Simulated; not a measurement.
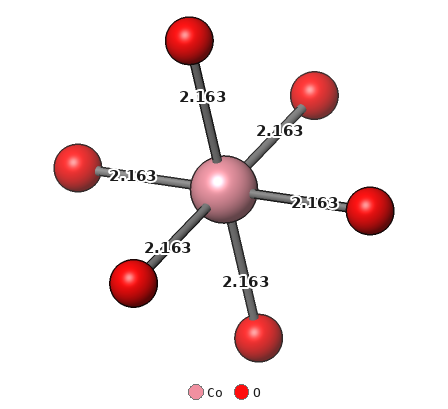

The surroundings of site Co1 (at 0.000, 0.000, 0.000) in CoO (R-3m, No. 166), with bond lengths in Å.

Origin of the cell: the geometry relaxed with DFT PBE+U, scalar-relativistic, plane waves, PAW.

```
CELL_PARAMETERS angstrom
3.07350 0.00000 0.00000
-1.53675 2.66173 0.00000
0.00000 0.00000 7.42051
ATOMIC_POSITIONS crystal
Co 0.00000 0.00000 0.00000
O 0.33333 0.66667 0.16667
Co 0.66667 0.33333 0.33333
O 0.00000 0.00000 0.50000
Co 0.33333 0.66667 0.66667
O 0.66667 0.33333 0.83333
```

Bond valence s = exp((R0 − d)/b), R0 fitted to published crystal structures with b = 0.37 Å; R0 in Å: Co2+–O 1.696.

Q: Calculate the bond-valence sum of Co1 from the bonds drawn.

A: 6 × 0.283 = 1.70 v.u., against a formal valence of 2: underbonded (bonds long for this ion) by 0.30.

Q: And over the whole structure?

A:
| site | x, y, z | formal valence | bond-valence sum | difference |
| --- | --- | --- | --- | --- |
| Co1 | 0.000, 0.000, 0.000 | +2 | 1.73 | -0.27 |
| O1 | 0.333, 0.667, 0.167 | −2 | 1.73 | -0.27 |

These sums include all anions within 5 Å. The global instability index (root mean square of the differences over all atoms) is 0.27 v.u.: above 0.2, which by the usual rule of thumb marks a strained structure, or a parameter that doesn't suit the bond. Cells relaxed with PBE tend to have slightly long bonds, which would lower such sums; a cell held at other lengths needn't follow.

Time and hardware: a run of the PBE+U cell relaxation behind this (2 atoms in its input) needed 54 s on one thread of Intel Xeon Platinum 8488C (Sapphire Rapids), with a peak memory of 0.52 GiB. Command: `dft run input.yaml --threads 1 --pin off --max-ram 3072MiB --backend cpu --events-out ev --progress --plain --runs-dir out`. The host was shared with other jobs. The program was a development build.
